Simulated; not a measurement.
**Run report: Pt, single-point calculation (part 2 of 2)**

Pt (Fm-3m, 27 atoms in the cell); DFT PBE, scalar-relativistic, plane waves, PAW, no spin polarisation; cutoff 420 eV, 4×4×4 k-mesh, Gaussian smearing of 0.1 eV. The structure derives from a Materials Project entry. It belongs to a series of runs on one base structure; here: the perfect crystal in a cell of 27 atoms.

## Output, continued
```
  k-point 1: bands = ["-76.0723", "-76.0603", "-76.0545", "-76.0545", "-76.0545", "-76.0505", "-76.0505", "-76.0505", "-76.0504", "-76.0504", ... 82 levels left out ..., "-30.1488", "-30.1488", "-30.1474", "-30.1474", "-30.1474", "-30.1408", "-30.1408", "-30.1408", "-30.1398", "-30.1398", "-30.1398", "-30.1226", "-30.1226", "-30.1204", "-30.0963", "-30.0963", "12.7255", "14.4511", "15.1905", "15.1905", "15.1905", "15.3100", "15.4616", "15.4616", "15.4616", "15.7546", "15.7546", "15.7546", "15.9396",
      "15.9396", "15.9396", "16.3769", "16.3769", "16.3769", "16.4579", "16.4579", "16.4579", "16.8318", "16.8318", "16.8318", "16.8958", "16.8958", "16.8958", "16.8958", "16.8958", "16.8958", "16.9681", "16.9681", "16.9681", "17.1529", "17.1529", "17.1529", "17.5912", "17.5912", "17.5912", "17.5912", "17.5912", "17.5912", "17.9197", "17.9197", "17.9197", "18.3817", "18.4399", "18.4399", "18.4399", "18.5462", "18.5462", "18.5462", "18.5980",
      "18.6199", "18.6199", "18.6199", "18.6199", "18.6199", "18.6199", "18.7123", "18.7123", "18.7123", "18.7213", "18.7213", "18.8132", "18.8132", "18.8600", "18.8600", "18.8600", "18.9748", "18.9748", "18.9748", "19.0659", "19.0659", "19.1608", "19.1608", "19.1608", "19.2694", "19.2694", "19.2694", "19.2742", "19.2742", "19.2742", "19.5016", "19.5016", "19.5016", "19.9433", "19.9433", "19.9433", "20.3864", "20.3864", "20.3864", "20.3864",
      "20.3864", "20.3864", "20.4425", "20.4425", "20.4425", "20.5439", "20.5439", "20.5439", "20.6925", "20.6925", "20.8345", "20.9073", "20.9073", "20.9073", "20.9209", "20.9209", "21.2622", "21.2622", "21.2622", "21.2705", "21.2705", "21.2705", "21.3609", "21.3609", "21.3609", "21.3613", "21.3613", "21.3613", "21.4239", "21.4239", "21.4239", "21.6773", "21.6773", "21.6773", "21.8372", "21.8372", "21.8372", "21.9569", "21.9569", "21.9569",
      "21.9569", "21.9569", "21.9569", "22.0882", "22.0882", "22.2170", "22.2170", "22.2170", "22.3100", "22.3100", "22.3100", "22.5249", "22.5249", "22.5249", "22.8451", "22.8451", "22.8451", "25.2983", "25.2983", "25.2983", "26.8730", "26.8730", "26.8730", "26.8730", "26.8730", "26.8730", "27.8296", "27.8296", "27.8296", "28.3446", "28.3446", "28.3446", "29.3920", "29.4957", "29.4957", "29.4957", "29.4957", "29.4957", "29.4957", "30.6473",
      "30.6473", "30.6473", "31.3988", "31.3988", "31.3988", "32.8907", "32.8907", "32.8907", "33.0640", "33.0640", "33.0640"]
  k-point 2: bands = ["-76.0672", "-76.0672", "-76.0534", "-76.0534", "-76.0534", "-76.0534", "-76.0534", "-76.0534", "-76.0465", "-76.0465", ... 82 levels left out ..., "-30.1662", "-30.1662", "-30.1662", "-30.1662", "-30.1530", "-30.1530", "-30.1530", "-30.1530", "-30.1530", "-30.1530", "-30.1528", "-30.1528", "-30.1074", "-30.1074", "-30.1074", "-30.1074", "13.4728", "13.4728", "15.3213", "15.5071", "15.5071", "15.5071", "15.5071", "15.5071", "15.5071", "16.1140", "16.1140", "16.1140", "16.1140",
      "16.1140", "16.1140", "16.1427", "16.1427", "16.1427", "16.1427", "16.1427", "16.1427", "16.6709", "16.6709", "16.6709", "16.6709", "16.6709", "16.6709", "17.2159", "17.2159", "17.2159", "17.2159", "17.2159", "17.2159", "17.3320", "17.3320", "17.3320", "17.3320", "17.3320", "17.3320", "17.5874", "17.5874", "17.5874", "17.5874", "17.5874", "17.5874", "18.2962", "18.2962", "18.2962", "18.2962", "18.2962", "18.2962", "18.3725", "18.3725",
      "18.4544", "18.4544", "18.4544", "18.4544", "18.4544", "18.4544", "18.6516", "18.6516", "18.8160", "18.8160", "18.8160", "18.8160", "18.8160", "18.8160", "18.9324", "18.9324", "18.9324", "18.9324", "18.9324", "18.9324", "19.0220", "19.0220", "19.0220", "19.0220", "19.3582", "19.3582", "19.3582", "19.3582", "19.3582", "19.3582", "19.7383", "19.7383", "19.7383", "19.7383", "19.7383", "19.7383", "20.0564", "20.0564", "20.0564", "20.0564",
      "20.0564", "20.0564", "20.3064", "20.3064", "20.3064", "20.3064", "20.3064", "20.3064", "20.6517", "20.6517", "20.6517", "20.6517", "21.2005", "21.2005", "21.2005", "21.2005", "21.2005", "21.2005", "21.2850", "21.2850", "21.2850", "21.2850", "21.2850", "21.2850", "21.2959", "21.2959", "21.2959", "21.2959", "21.2959", "21.2959", "21.7973", "21.7973", "21.7973", "21.7973", "21.7973", "21.7973", "21.9408", "22.1650", "22.1650", "22.1650",
      "22.1650", "22.1650", "22.1650", "22.3261", "22.3261", "22.5226", "22.5226", "22.5226", "22.5226", "22.5226", "22.5226", "23.9568", "23.9568", "23.9568", "23.9568", "23.9568", "23.9568", "25.2444", "25.2444", "25.2444", "25.2444", "25.2444", "25.2444", "27.7144", "27.7144", "27.7144", "27.7144", "27.7144", "27.7144", "27.8618", "28.2040", "28.2040", "28.2040", "28.2040", "28.2040", "28.2040", "30.5777", "30.5777", "30.5777", "30.5777",
      "30.5777", "30.5777", "30.7232", "30.7232", "30.7232", "30.7232", "30.7232", "30.7232", "34.2556", "34.2556", "34.2556"]
  k-point 7: bands = ["-76.0631", "-76.0631", "-76.0631", "-76.0631", "-76.0511", "-76.0511", "-76.0511", "-76.0511", "-76.0442", "-76.0442", ... 82 levels left out ..., "-30.1687", "-30.1687", "-30.1687", "-30.1687", "-30.1448", "-30.1448", "-30.1448", "-30.1448", "-30.1434", "-30.1434", "-30.1434", "-30.1434", "-30.1182", "-30.1182", "-30.1182", "-30.1182", "14.1194", "14.1194", "14.1194", "14.1194", "15.8471", "15.8471", "15.9269", "15.9269", "15.9269", "15.9269", "16.0540", "16.0540", "16.0540",
      "16.0540", "16.2496", "16.2496", "16.4191", "16.4191", "16.4191", "16.4191", "16.4191", "16.4191", "16.4191", "16.4191", "16.6650", "16.6650", "16.6650", "16.6650", "16.9417", "17.0063", "17.0063", "17.0063", "17.0063", "17.6261", "17.6261", "17.6261", "17.6261", "17.7696", "17.7696", "17.7696", "17.7696", "17.7696", "17.7696", "17.7696", "17.7696", "17.9469", "17.9469", "17.9469", "17.9469", "17.9860", "17.9860", "18.1858", "18.1858",
      "18.1858", "18.1858", "18.4603", "18.4603", "18.4603", "18.4603", "18.4603", "18.4603", "18.4603", "18.4603", "18.5244", "18.5244", "18.5244", "18.5244", "18.9121", "18.9121", "18.9121", "18.9121", "19.1686", "19.1686", "19.1686", "19.1686", "19.2023", "19.2023", "19.2023", "19.2023", "19.4406", "19.4406", "19.4406", "19.4406", "19.8521", "19.8521", "19.8521", "19.8521", "20.0439", "20.0439", "20.0439", "20.0439", "20.0439", "20.0439",
      "20.0439", "20.0439", "20.1057", "20.1057", "20.1057", "20.1057", "20.1409", "20.1409", "20.1409", "20.1409", "20.3353", "20.3353", "20.3353", "20.3353", "20.4080", "21.1164", "21.1164", "21.1164", "21.1164", "21.1997", "21.1997", "21.1997", "21.1997", "21.2207", "21.2207", "21.9136", "21.9136", "22.0629", "22.0629", "22.0629", "22.0629", "22.0629", "22.0629", "22.0629", "22.0629", "22.2122", "22.2122", "22.2122", "22.2122", "22.3044",
      "22.3044", "22.3044", "22.3044", "22.7530", "22.7530", "22.7555", "22.8861", "22.8861", "22.8861", "22.8861", "24.2946", "24.2946", "24.2946", "24.2946", "24.2946", "24.2946", "24.2946", "24.2946", "25.0406", "25.0406", "25.0406", "25.0406", "25.8515", "25.8515", "26.1660", "26.1660", "26.1660", "26.1660", "27.6827", "27.6827", "27.6827", "27.6827", "29.1614", "30.1919", "30.1919", "30.3845", "30.3845", "30.6472", "30.6472", "30.6472",
      "30.6472", "30.6472", "30.6472", "30.6472", "30.6472", "31.0820", "31.0820", "31.0820", "31.0820", "32.9102", "32.9102"]
```

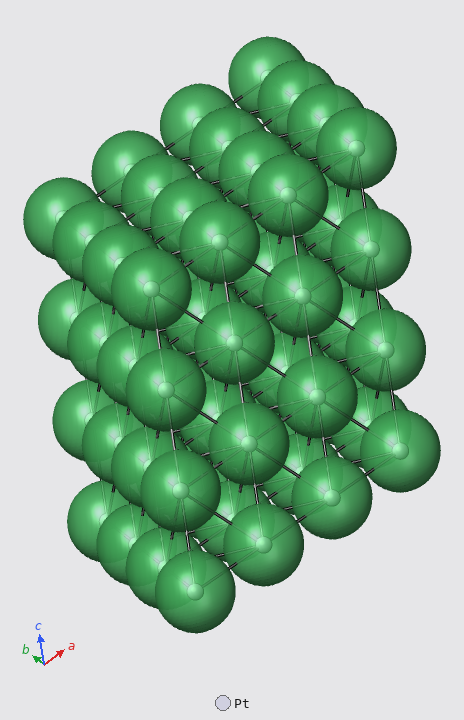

Fig. 1: Isosurface of the valence electron density at 0.6 e/Å³ (green), seen slightly off an axis. Sticks mark near contacts. The outline is the calculation cell. At this value the density breaks into separate islands; it holds about 80 % of the electrons treated as valence (semicore included). It is pinched off along the Pt–Pt (2.81 Å) contacts. On the grid the lowest density along these lines, outside the cores, is 0.36 e/Å³ (Pt–Pt, 2.81 Å). The plotted fields are those of the smooth pseudo-waves, so they aren't physical inside the PAW spheres.

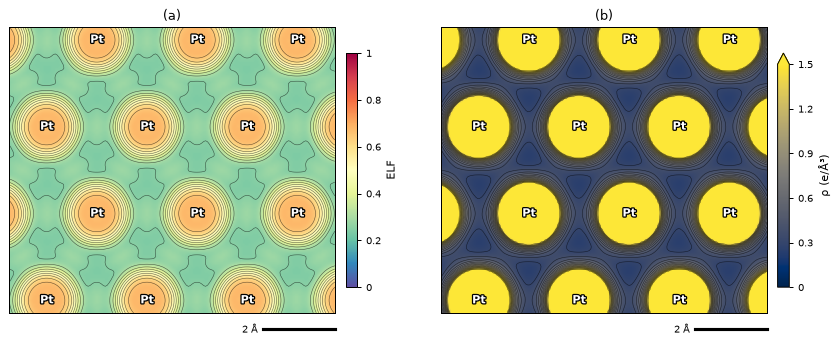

Fig. 2: (a) ELF; (b) valence pseudo-density on the (010) plane of the calculation cell. Atoms in the plane: Pt. Pt–Pt (2.81 Å): the density is about 0.36 e/Å³ at the midpoint; the ELF is about 0.30 at the midpoint; no localised pair between them. Away from the nuclei the density in this plane falls to 0.25 e/Å³ at its lowest. The strong features right at Pt lie inside the PAW spheres (semicore, d or f shells) and say nothing about bonding.

## Key numbers

- outcome: converged
- space group (tolerance 0.01 Å): Fm-3m (225)
- electrons treated: 486
- free energy: −338121.6043 eV
- Fermi energy: 22.304 eV
- gap on the k-point mesh: none (metallic)
- pressure: 0.11 GPa
- largest force (length of the vector): under 0.001 eV/Å
- wall time: 24 s (CPU time 81 s)
- peak memory: 2.5 GiB

## Remarks

Spin–orbit coupling is left out, which matters for Pt.

Hardware used: 4 threads of Intel Xeon at 2.7 GHz. The host was shared with other jobs. The program was a development build.
